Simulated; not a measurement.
# Geometry relaxation, with input and output: CaPd₃O₄ (part 1 of 2)

CaPd₃O₄ (Pm-3n, 16 atoms in the cell), computed with DFT PBE, scalar-relativistic, plane waves, PAW, no spin polarisation.

The structure derives from an entry of the Crystallography Open Database. Figures and captions count atoms from 1; the log counts them from 0 in places.

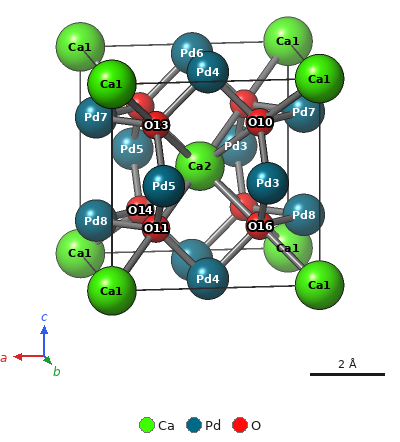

*The input geometry (ball-and-stick view of the cell of the calculation, seen at an oblique angle; atoms are numbered from 1 in the order of the input).*

### Input file
```yaml
crystal:
  lattice:
    - [5.747, 0.0, 0.0]
    - [0.0, 5.747, 0.0]
    - [0.0, 0.0, 5.747]
  atoms:
    - { symbol: Ca, position: [0.0, 0.0, 0.0] }
    - { symbol: Ca, position: [0.5, 0.5, 0.5] }
    - { symbol: Pd, position: [0.25, 0.0, 0.5] }
    - { symbol: Pd, position: [0.5, 0.75, 0.0] }
    - { symbol: Pd, position: [0.75, 0.0, 0.5] }
    - { symbol: Pd, position: [0.5, 0.25, 0.0] }
    - { symbol: Pd, position: [0.0, 0.5, 0.75] }
    - { symbol: Pd, position: [0.0, 0.5, 0.25] }
    - { symbol: O, position: [0.25, 0.25, 0.25] }
    - { symbol: O, position: [0.25, 0.75, 0.75] }
    - { symbol: O, position: [0.75, 0.75, 0.25] }
    - { symbol: O, position: [0.75, 0.25, 0.75] }
    - { symbol: O, position: [0.75, 0.75, 0.75] }
    - { symbol: O, position: [0.75, 0.25, 0.25] }
    - { symbol: O, position: [0.25, 0.25, 0.75] }
    - { symbol: O, position: [0.25, 0.75, 0.25] }
basis:
  ecutwfc: 420
kpoints:
  mp_grid: { grid: [6, 6, 6] }
hamiltonian:
  xc: pbe
scf:
  occupations: { method: gaussian, width: 0.1 }
output:
  forces: true
  stress: true
  eigenvalues: true
  write_density: true
  write_potential: true
  elf: true
  volumetric_format: npy
relax:
  adjacent_minimum: "off"
  f_tol: 0.005
  max_steps: 80
  cell: { stress_tol: 0.05 }
```

Command:
```bash
dft run input.yaml --threads 4 --pin off --max-ram 10240MiB --backend cpu --events-out ev --progress --plain --runs-dir out
```

### Log
```
Engine: dft, x86_64-unknown-linux-gnu
Pseudopotentials: kind: paw
Pseudopotential: Ca, paw, valence charge 10, recommended cutoff 420 eV (normal), Ca.paw
Pseudopotential: Pd, paw, valence charge 18, recommended cutoff 420 eV (normal), Pd.paw
Pseudopotential: O, paw, valence charge 6, recommended cutoff 420 eV (normal), O.paw
Functional definition: PBE
  parameter kappa = 0.804
  parameter beta = 0.06672455060314922
  exchange = pbe_x(kappa = kappa, mu = beta*pi^2/3)
  correlation = pbe_c(beta = beta)
Crystal: 16 atoms, lattice volume = 189.812 Å³
Basis set: ecut = 420 eV, 3743 PW (Γ), exchange–correlation on 80×80×80 points (8 copies of the dense FFT grid, shifted against one another)
Bands: 106, of which v1, the nominal top of the filled ones, is band 88 counted from 1 (87 counted from 0)
Symmetry: 48 space group operations
Space group: Pm-3n (ITA 223), of the structure as read, at distance tolerance 5.7e-5 Å
k-points: 20 of 216
Non-local potential: Ca, projectors of the file, l = 0: 3, l = 1: 2, l = 2: 2
Non-local potential: Pd, projectors of the file, l = 0: 2, l = 1: 2, l = 2: 2, l = 3: 1
Non-local potential: O, projectors of the file, l = 0: 2, l = 1: 2, l = 2: 1
PAW form: soft (Blöchl's): semilocal exchange-correlation on the pseudo side does not see the compensation charge
PAW one-centre angular grid: Ca, 110 points (default); XC on 64 Gauss nodes
PAW one-centre angular grid: Pd, 590 points (default); XC on 64 Gauss nodes
PAW one-centre angular grid: O, 110 points (default); XC on 64 Gauss nodes
Initial density: superposition of atomic densities (neutral atoms: chi_scale 0, normalization atom), corrected by the library's trained network
Initial wavefunctions: pseudopotential atomic-orbital guess
Functional: x = pbe(κ = 0.804, μ = 0.2195149727645171), c = pbe(β = 0.06672455060314922)
SCF iter   1: F=—  HF=-50009.122954 eV  |F-HF|=—  |Δ(HF+E_count)|=         —  Δρ=6.63e-3  dr2=2.91e-2  ethr=1.77e-3  ⟨swp⟩=5.6  Hψ=7881  notcnv=0  defer=69
preconditioner: auto → Kerker (q_TF=auto, 2.694 Å⁻¹)  [metal: Δε(μ)=0.085 eV  Ē_g=11.403 eV  σ=0.100 eV  W_gap=0.41  n_scr=80 (ndim 8)  ℏωp=30.0 eV  f_vac=0.000  D(μ)=1.95/eV (n_scr^D=6)]
SCF iter   2: F=—  HF=-50009.119336 eV  |F-HF|=—  |Δ(HF+E_count)|=   3.62e-3  Δρ=3.12e-3  dr2=8.37e-3  ethr=1.66e-5  ⟨swp⟩=2.0  Hψ=2755  notcnv=0  defer=81
SCF iter   3: F=—  HF=-50009.117653 eV  |F-HF|=—  |Δ(HF+E_count)|=   1.68e-3  Δρ=4.80e-4  dr2=4.05e-4  ethr=4.76e-6  ⟨swp⟩=2.0  Hψ=3250  notcnv=0  defer=81
SCF iter   4: F=—  HF=-50009.117580 eV  |F-HF|=—  |Δ(HF+E_count)|=   7.31e-5  Δρ=1.79e-4  dr2=8.71e-5  ethr=2.30e-7  ⟨swp⟩=2.0  Hψ=2849  notcnv=0  defer=81
SCF iter   5: F=—  HF=-50009.117172 eV  |F-HF|=—  |Δ(HF+E_count)|=   4.07e-4  Δρ=6.42e-5  dr2=1.33e-5  ethr=4.95e-8  ⟨swp⟩=2.0  Hψ=2556  notcnv=0  defer=81
SCF iter   6: F=—  HF=-50009.117169 eV  |F-HF|=—  |Δ(HF+E_count)|=   2.92e-6  Δρ=2.24e-5  dr2=1.92e-6  ethr=7.56e-9  ⟨swp⟩=2.0  Hψ=2673  notcnv=0  defer=81
SCF iter   7: F=—  HF=-50009.117169 eV  |F-HF|=—  |Δ(HF+E_count)|=   4.47e-7  Δρ=8.92e-6  dr2=2.21e-7  ethr=1.09e-9  ⟨swp⟩=2.0  Hψ=2725  notcnv=0  defer=81
SCF iter   8: F=-50009.117169 eV  HF=-50009.117169 eV  |F-HF|=7.30e-9  |Δ(HF+E_count)|=   4.44e-8  Δρ=3.69e-6  dr2=2.37e-8  ethr=5.68e-11  ⟨swp⟩=12.8  Hψ=13928  notcnv=0
SCF 1 converged in 8 iterations: F = -50009.117169 eV  dr2 = 2.37e-8
  greatest PAW one-centre occupation: 0.999 electrons in one spin orbital (limit 2), on the Pd atom at site 7 (counted from 0), in its partial waves of l = 0
relax step   1: F+E_penalty+E_count = -50009.11716889 eV  Δ(F+E_penalty+E_count) = +0.000e0 eV  max|allowed force component| = 6.541e-18 eV/Å  Δτ_max = 0.0000 Å  P = +6.345 GPa  Ω = 189.812 Å³  (8 SCF iters, dr2 threshold 1.00e-7 eV, accepted)
Crystal: 16 atoms, lattice volume = 195.756 Å³
Basis set: ecut = 420 eV, 3887 PW (Γ), exchange–correlation on 80×80×80 points (8 copies of the dense FFT grid, shifted against one another)
Initial density: handed on by an earlier stage of this run
Initial wavefunctions: those handed on with the density
iter 1 solved again at ethr=4.53e-5 eV; its pass at ethr=3.10e-3 eV (dr2=7.98e-2 eV) is discarded
SCF iter   1: F=—  HF=-50009.245332 eV  |F-HF|=—  |Δ(HF+E_count)|=         —  Δρ=6.19e-3  dr2=8.35e-2  ethr=4.53e-5  ⟨swp⟩=1.9  Hψ=8372  notcnv=0
preconditioner: auto → Kerker (q_TF=auto, 2.680 Å⁻¹)  [metal: Δε(μ)=0.080 eV  Ē_g=11.227 eV  σ=0.100 eV  W_gap=0.39  n_scr=80 (ndim 8)  ℏωp=29.6 eV  f_vac=0.000  D(μ)=2.08/eV (n_scr^D=6)]
SCF iter   2: F=—  HF=-50009.232460 eV  |F-HF|=—  |Δ(HF+E_count)|=   1.29e-2  Δρ=2.92e-3  dr2=2.69e-2  ethr=4.53e-5  ⟨swp⟩=1.0  Hψ=2120  notcnv=0
SCF iter   3: F=—  HF=-50009.225666 eV  |F-HF|=—  |Δ(HF+E_count)|=   6.79e-3  Δρ=8.00e-4  dr2=3.69e-3  ethr=1.53e-5  ⟨swp⟩=2.2  Hψ=3277  notcnv=0
SCF iter   4: F=—  HF=-50009.224108 eV  |F-HF|=—  |Δ(HF+E_count)|=   1.56e-3  Δρ=2.99e-4  dr2=2.65e-4  ethr=2.10e-6  ⟨swp⟩=2.0  Hψ=3169  notcnv=0
SCF iter   5: F=—  HF=-50009.223586 eV  |F-HF|=—  |Δ(HF+E_count)|=   5.22e-4  Δρ=1.38e-4  dr2=3.06e-5  ethr=1.50e-7  ⟨swp⟩=2.0  Hψ=3332  notcnv=0
SCF iter   6: F=—  HF=-50009.223582 eV  |F-HF|=—  |Δ(HF+E_count)|=   3.98e-6  Δρ=3.56e-5  dr2=2.55e-6  ethr=1.74e-8  ⟨swp⟩=2.1  Hψ=3234  notcnv=0
SCF iter   7: F=-50009.223583 eV  HF=-50009.223583 eV  |F-HF|=2.41e-8  |Δ(HF+E_count)|=   1.14e-6  Δρ=1.11e-5  dr2=2.31e-7  ethr=9.09e-10  ⟨swp⟩=10.7  Hψ=14262  notcnv=0
SCF 2 converged in 7 iterations: F = -50009.223583 eV  dr2 = 2.31e-7
relax step   2: F+E_penalty+E_count = -50009.22358309 eV  Δ(F+E_penalty+E_count) = -1.064e-1 eV  max|allowed force component| = 1.418e-17 eV/Å  Δτ_max = 0.0000 Å  P = +0.667 GPa  Ω = 195.756 Å³  energy of the carried Pulay correction = -2.072e-2 eV  (7 SCF iters, dr2 threshold 1.60e-6 eV, accepted)
Crystal: 16 atoms, lattice volume = 196.478 Å³
iter 1 solved again at ethr=6.15e-7 eV; its pass at ethr=3.10e-3 eV (dr2=1.08e-3 eV) is discarded
SCF iter   1: F=—  HF=-50009.223447 eV  |F-HF|=—  |Δ(HF+E_count)|=         —  Δρ=7.29e-4  dr2=1.17e-3  ethr=6.15e-7  ⟨swp⟩=2.0  Hψ=8136  notcnv=0
preconditioner: auto → Kerker (q_TF=auto, 2.679 Å⁻¹)  [metal: Δε(μ)=0.083 eV  Ē_g=11.176 eV  σ=0.100 eV  W_gap=0.41  n_scr=80 (ndim 8)  ℏωp=29.5 eV  f_vac=0.000  D(μ)=2.08/eV (n_scr^D=6)]
SCF iter   2: F=—  HF=-50009.223268 eV  |F-HF|=—  |Δ(HF+E_count)|=   1.79e-4  Δρ=3.38e-4  dr2=3.66e-4  ethr=6.15e-7  ⟨swp⟩=1.0  Hψ=2120  notcnv=0
SCF iter   3: F=—  HF=-50009.222715 eV  |F-HF|=—  |Δ(HF+E_count)|=   5.53e-4  Δρ=9.67e-5  dr2=5.56e-5  ethr=2.08e-7  ⟨swp⟩=1.9  Hψ=2957  notcnv=0
SCF iter   4: F=—  HF=-50009.222692 eV  |F-HF|=—  |Δ(HF+E_count)|=   2.28e-5  Δρ=3.68e-5  dr2=4.16e-6  ethr=3.16e-8  ⟨swp⟩=2.0  Hψ=3121  notcnv=0
iter 5 did not close the SCF: its close was put off for the readings that it lacked (scf_convergence_deferred on its scf_iter line)
SCF iter   5: F=-50009.222691 eV  HF=-50009.222691 eV  |F-HF|=2.11e-7  |Δ(HF+E_count)|=   1.01e-6  Δρ=1.56e-5  dr2=4.79e-7  ethr=2.37e-9  ⟨swp⟩=2.2  Hψ=3256  notcnv=0
SCF iter   6: F=-50009.222691 eV  HF=-50009.222691 eV  |F-HF|=1.37e-8  |Δ(HF+E_count)|=   6.14e-8  Δρ=3.84e-6  dr2=2.79e-8  ethr=2.72e-10  ⟨swp⟩=7.4  Hψ=14293  notcnv=0
SCF 3 converged in 6 iterations: F = -50009.222691 eV  dr2 = 2.79e-8
relax step   3: F+E_penalty+E_count = -50009.22269112 eV  Δ(F+E_penalty+E_count) = +8.920e-4 eV  max|allowed force component| = 1.892e-17 eV/Å  Δτ_max = 0.0000 Å  P = +0.038 GPa  Ω = 196.478 Å³  energy of the carried Pulay correction = -2.320e-2 eV  (6 SCF iters, dr2 threshold 1.11e-6 eV, accepted)
Initial wavefunctions: pseudopotential atomic-orbital guess (no wavefunctions were taken with the density)
iter 1 solved again at ethr=5.84e-8 eV; its pass at ethr=3.10e-3 eV (dr2=1.03e-4 eV) is discarded
SCF iter   1: F=—  HF=-50009.249253 eV  |F-HF|=—  |Δ(HF+E_count)|=         —  Δρ=4.14e-4  dr2=3.27e-5  ethr=5.84e-8  ⟨swp⟩=3.0  Hψ=13865  notcnv=0
preconditioner: auto → Kerker (q_TF=auto, 2.679 Å⁻¹)  [metal: Δε(μ)=0.084 eV  Ē_g=11.173 eV  σ=0.100 eV  W_gap=0.42  n_scr=80 (ndim 8)  ℏωp=29.5 eV  f_vac=0.000  D(μ)=2.08/eV (n_scr^D=6)]
SCF iter   2: F=—  HF=-50009.249659 eV  |F-HF|=—  |Δ(HF+E_count)|=   4.06e-4  Δρ=2.06e-4  dr2=6.32e-6  ethr=1.86e-8  ⟨swp⟩=2.0  Hψ=3167  notcnv=0
SCF iter   3: F=—  HF=-50009.249964 eV  |F-HF|=—  |Δ(HF+E_count)|=   3.05e-4  Δρ=3.11e-5  dr2=4.21e-7  ethr=3.59e-9  ⟨swp⟩=2.0  Hψ=3216  notcnv=0
SCF iter   4: F=—  HF=-50009.249969 eV  |F-HF|=—  |Δ(HF+E_count)|=   4.54e-6  Δρ=2.00e-6  dr2=6.61e-9  ethr=2.39e-10  ⟨swp⟩=2.0  Hψ=3036  notcnv=0
SCF iter   5: F=—  HF=-50009.249969 eV  |F-HF|=—  |Δ(HF+E_count)|=   4.15e-9  Δρ=6.73e-7  dr2=1.05e-9  ethr=3.75e-12  ⟨swp⟩=2.1  Hψ=3021  notcnv=0
SCF iter   6: F=—  HF=-50009.249969 eV  |F-HF|=—  |Δ(HF+E_count)|=  3.13e-10  Δρ=2.66e-7  dr2=2.03e-10  ethr=1.00e-12  ⟨swp⟩=2.8  Hψ=3704  notcnv=0
SCF iter   7: F=-50009.249969 eV  HF=-50009.249969 eV  |F-HF|=7.28e-12  |Δ(HF+E_count)|=  1.46e-11  Δρ=6.61e-8  dr2=1.91e-11  ethr=1.00e-12  ⟨swp⟩=5.6  Hψ=8868  notcnv=0
SCF 4 converged in 7 iterations: F = -50009.249969 eV  dr2 = 1.91e-11
  greatest PAW one-centre occupation: 0.999 electrons in one spin orbital (limit 2), on the Pd atom at site 5 (counted from 0), in its partial waves of l = 0
relax step   4: F+E_penalty+E_count = -50009.24996872 eV  Δ(F+E_penalty+E_count) = -2.728e-2 eV  max|allowed force component| = 1.673e-17 eV/Å  Δτ_max = 0.0000 Å  P = +0.245 GPa  Ω = 196.478 Å³  stress off target by 2.45e-1 GPa  SCF on the basis re-selected at this cell (its energy is not comparable with the rows above)  (7 SCF iters)
basis re-selected at this cell: Δ(F+E_penalty+E_count) = -2.728e-2 eV, ΔP = +0.207 GPa vs the last step (what re-selecting the basis moved, of the pressure what is left beyond the Pulay correction that the steps carried, after the strain that the cell walked since its last selection, with what the two solves' SCF thresholds leave and, on support functions, any second-order correction that the steps lacked; it is no measure of the basis error at this ecutwfc). This SCF's stress stands 2.45e-1 GPa from its target on what of the cell is left free (relax.cell.stress_tol is 5.00e-2 GPa) and its largest allowed force component is 1.67e-17 eV/Å (relax.f_tol is 5.00e-3 eV/Å): not within both, so this SCF does not close the relaxation
Crystal: 16 atoms, lattice volume = 196.761 Å³
iter 1 solved again at ethr=9.17e-8 eV; its pass at ethr=3.10e-3 eV (dr2=1.61e-4 eV) is discarded
SCF iter   1: F=—  HF=-50009.249729 eV  |F-HF|=—  |Δ(HF+E_count)|=         —  Δρ=2.79e-4  dr2=1.73e-4  ethr=9.17e-8  ⟨swp⟩=2.2  Hψ=7792  notcnv=0
preconditioner: auto → Kerker (q_TF=auto, 2.678 Å⁻¹)  [metal: Δε(μ)=0.083 eV  Ē_g=11.165 eV  σ=0.100 eV  W_gap=0.41  n_scr=80 (ndim 8)  ℏωp=29.5 eV  f_vac=0.000  D(μ)=2.08/eV (n_scr^D=6)]
SCF iter   2: F=—  HF=-50009.249713 eV  |F-HF|=—  |Δ(HF+E_count)|=   1.64e-5  Δρ=1.30e-4  dr2=5.48e-5  ethr=9.17e-8  ⟨swp⟩=1.0  Hψ=2120  notcnv=0
SCF iter   3: F=—  HF=-50009.249229 eV  |F-HF|=—  |Δ(HF+E_count)|=   4.84e-4  Δρ=3.74e-5  dr2=8.33e-6  ethr=3.11e-8  ⟨swp⟩=2.1  Hψ=3316  notcnv=0
SCF iter   4: F=—  HF=-50009.249225 eV  |F-HF|=—  |Δ(HF+E_count)|=   3.41e-6  Δρ=1.45e-5  dr2=6.11e-7  ethr=4.74e-9  ⟨swp⟩=2.0  Hψ=3180  notcnv=0
iter 5 did not close the SCF: its close was put off for the readings that it lacked (scf_convergence_deferred on its scf_iter line)
SCF iter   5: F=-50009.249225 eV  HF=-50009.249225 eV  |F-HF|=3.56e-8  |Δ(HF+E_count)|=   1.42e-7  Δρ=6.20e-6  dr2=7.76e-8  ethr=3.47e-10  ⟨swp⟩=2.5  Hψ=3360  notcnv=0
SCF iter   6: F=-50009.249225 eV  HF=-50009.249225 eV  |F-HF|=2.31e-9  |Δ(HF+E_count)|=   1.11e-8  Δρ=1.54e-6  dr2=4.44e-9  ethr=4.41e-11  ⟨swp⟩=5.7  Hψ=12292  notcnv=0
SCF 5 converged in 6 iterations: F = -50009.249225 eV  dr2 = 4.44e-9
relax step   5: F+E_penalty+E_count = -50009.24922522 eV  Δ(F+E_penalty+E_count) = +7.435e-4 eV  max|allowed force component| = 2.448e-17 eV/Å  Δτ_max = 0.0000 Å  P = +0.009 GPa  Ω = 196.761 Å³  energy of the carried Pulay correction = -9.666e-4 eV  (6 SCF iters, dr2 threshold 1.50e-7 eV, accepted)
iter 1 solved again at ethr=2.76e-8 eV; its pass at ethr=3.10e-3 eV (dr2=4.85e-5 eV) is discarded
SCF iter   1: F=—  HF=-50009.250434 eV  |F-HF|=—  |Δ(HF+E_count)|=         —  Δρ=8.38e-6  dr2=2.80e-8  ethr=2.76e-8  ⟨swp⟩=3.4  Hψ=13884  notcnv=0
preconditioner: auto → Kerker (q_TF=auto, 2.678 Å⁻¹)  [metal: Δε(μ)=0.084 eV  Ē_g=11.163 eV  σ=0.100 eV  W_gap=0.41  n_scr=80 (ndim 8)  ℏωp=29.5 eV  f_vac=0.000  D(μ)=2.08/eV (n_scr^D=6)]
SCF iter   2: F=—  HF=-50009.249978 eV  |F-HF|=—  |Δ(HF+E_count)|=   4.56e-4  Δρ=5.12e-6  dr2=9.29e-9  ethr=1.59e-11  ⟨swp⟩=2.4  Hψ=3898  notcnv=0
SCF iter   3: F=—  HF=-50009.249978 eV  |F-HF|=—  |Δ(HF+E_count)|=   1.11e-8  Δρ=1.13e-6  dr2=1.50e-9  ethr=5.28e-12  ⟨swp⟩=2.0  Hψ=2817  notcnv=0
SCF iter   4: F=—  HF=-50009.249978 eV  |F-HF|=—  |Δ(HF+E_count)|=  7.86e-10  Δρ=3.23e-7  dr2=3.42e-10  ethr=1.00e-12  ⟨swp⟩=1.8  Hψ=2648  notcnv=0
iter 5 did not close the SCF: its close was put off for the readings that it lacked (scf_convergence_deferred on its scf_iter line)
SCF iter   5: F=-50009.249978 eV  HF=-50009.249978 eV  |F-HF|=2.18e-11  |Δ(HF+E_count)|=  6.55e-11  Δρ=1.32e-7  dr2=6.09e-11  ethr=1.00e-12  ⟨swp⟩=1.0  Hψ=2120  notcnv=0
iter 6 did not close the SCF: its close was put off for the readings that it lacked (scf_convergence_deferred on its scf_iter line)
SCF iter   6: F=-50009.249978 eV  HF=-50009.249978 eV  |F-HF|=7.28e-12  |Δ(HF+E_count)|=  7.28e-12  Δρ=5.48e-8  dr2=7.98e-12  ethr=1.00e-12  ⟨swp⟩=1.0  Hψ=2120  notcnv=0
iter 7 did not close the SCF: its close was put off for the readings that it lacked (scf_convergence_deferred on its scf_iter line)
SCF iter   7: F=-50009.249978 eV  HF=-50009.249978 eV  |F-HF|=2.91e-11  |Δ(HF+E_count)|=  1.46e-11  Δρ=1.90e-8  dr2=1.44e-12  ethr=1.00e-12  ⟨swp⟩=1.0  Hψ=2120  notcnv=0
iter 8 did not close the SCF: its close was put off for the readings that it lacked (scf_convergence_deferred on its scf_iter line)
SCF iter   8: F=-50009.249978 eV  HF=-50009.249978 eV  |F-HF|=1.46e-11  |Δ(HF+E_count)|=    0.00e0  Δρ=5.50e-9  dr2=5.18e-14  ethr=1.00e-12  ⟨swp⟩=1.0  Hψ=2120  notcnv=0
SCF iter   9: F=-50009.249978 eV  HF=-50009.249978 eV  |F-HF|=1.46e-11  |Δ(HF+E_count)|=  2.18e-11  Δρ=1.36e-9  dr2=2.36e-15  ethr=1.00e-12  ⟨swp⟩=2.2  Hψ=5659  notcnv=0
SCF 6 converged in 9 iterations: F = -50009.249978 eV  dr2 = 2.36e-15
relax step   6: F+E_penalty+E_count = -50009.24997835 eV  Δ(F+E_penalty+E_count) = -7.531e-4 eV  max|allowed force component| = 2.765e-17 eV/Å  Δτ_max = 0.0000 Å  P = +0.012 GPa  Ω = 196.761 Å³  stress off target by 1.21e-2 GPa  SCF on the basis re-selected at this cell (its energy is not comparable with the rows above)  (9 SCF iters)
```

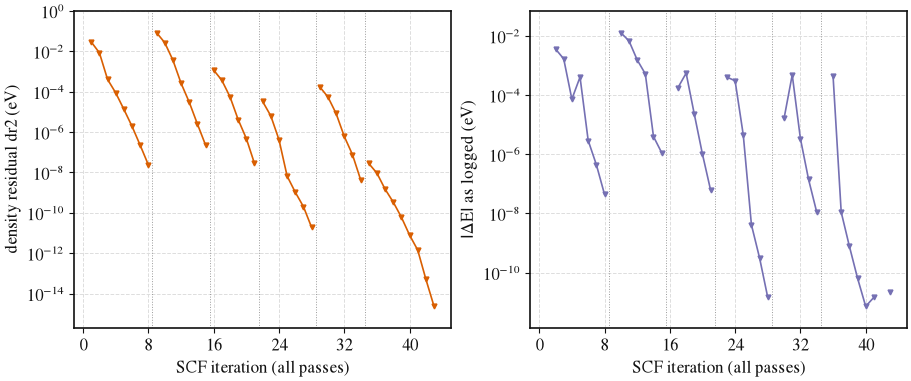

*Convergence of the self-consistent field: density residual dr2 and size of the energy change against the SCF iteration. The dotted lines part the SCF passes of the relaxation: geometry steps, rejected trials and re-solves on a re-selected basis.*

The 6 passes take 6 to 9 iterations each, 43 in all.

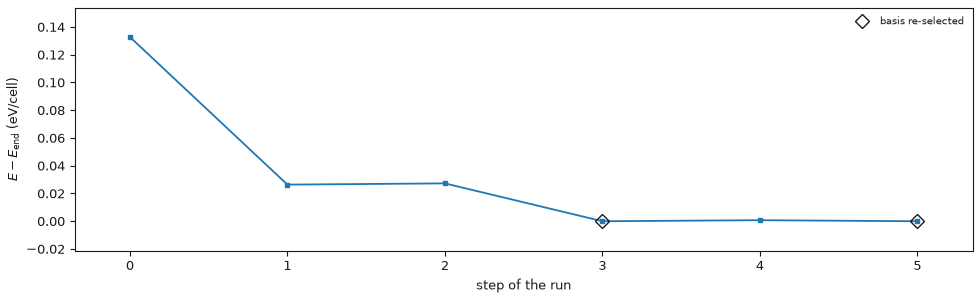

*Progress of the relaxation, step by step (the first geometry is step 0 here and step 1 in the log).*

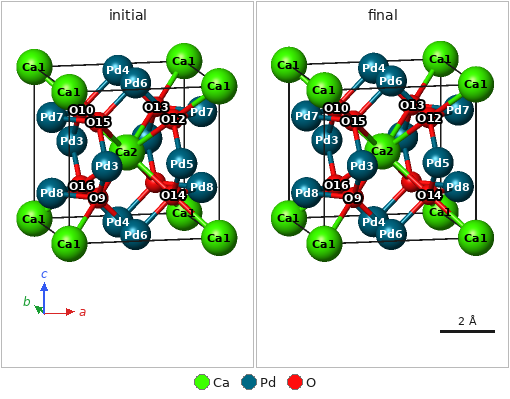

*Before (left) and after (right) the relaxation, at one scale (ball-and-stick view of the cell of the calculation, seen slightly off an axis).*

Over 3 geometry steps the energy falls by 0.132 eV per cell of the calculation. All forces vanish by symmetry, so only the cell relaxes. Pressure: 6.34 GPa at the start and 0.01 GPa at the end. The basis was re-selected once at an unchanged geometry, which shifts the energy a little without any move. No atom moves by more than 0.005 Å relative to the cell. The volume changes by +3.7 %, with a = b = c 5.747 → 5.816 Å (+1.2 %). Among the contacts that change: Ca1–O10 2.489 → 2.519 Å, Pd3–O10 2.032 → 2.056 Å. The space group stays Pm-3n (No. 223). The energy change given includes the shifts at the re-selections in mid-walk, which come without any move. A last SCF at the same geometry on a re-selected plane-wave basis shifts the energy by −0.8 meV per cell of the calculation. (Atoms are counted from 1 in the order of the input.)

```
basis re-selected at this cell: Δ(F+E_penalty+E_count) = -7.531e-4 eV, ΔP = +0.003 GPa vs the last step (what re-selecting the basis moved, of the pressure what is left beyond the Pulay correction that the steps carried, after the strain that the cell walked since its last selection, with what the two solves' SCF thresholds leave and, on support functions, any second-order correction that the steps lacked; it is no measure of the basis error at this ecutwfc). This SCF's stress stands 1.21e-2 GPa from its target on what of the cell is left free (relax.cell.stress_tol is 5.00e-2 GPa) and its largest allowed force component is 2.76e-17 eV/Å (relax.f_tol is 5.00e-3 eV/Å): within both
SCF converged after 9 iterations
Free energy (F): -50009.249978 eV
Harris-Foulkes:  -50009.249978 eV  (|F-HF|=1.46e-11)
Internal energy: -50009.239562 eV  (E = F + TS)
E sigma→0 (E₀):  -50009.244770 eV
Entropy (-TS):   -0.010416 eV (-0.651 meV/atom)
Fermi energy:    13.333647 eV
--- Per-component energies (eV) ---
  E_band       = -1536.379335
  E_kinetic    = 5019.457914
  E_local      = -16705.277609  (includes V_loc(G=0)·N_el)
  E_nonlocal   = 1818.208929
  E_hartree    = 6535.289432
  E_xc         = -1871.509575
  E_vxc        = -2358.598564  (∫ρ·V_xc dr)
  E_paw        = -25476.654638  (= ΣΔE_a)
  E_vpaw       = -2380.768935  (= ΣTr[D̂ρ^β])
  E_aug_tail   = 0.020067  (compensation charges beyond the density's cutoff)
  E_ewald      = -19328.774082
  E_smearing   = -0.010416  (= −TS)
  E_closure    = -0.000000  (closes the sum)
  Σ components = -50009.249978   (vs F -50009.249978, Δ=0.00e0)
```

The PBE cell relaxation behind this (16 atoms in its input) took 17 s on 4 threads of AMD EPYC 9R45 (Zen 5), with a peak memory of 0.95 GiB. The host was shared, so the time is rough. The program was a development build.
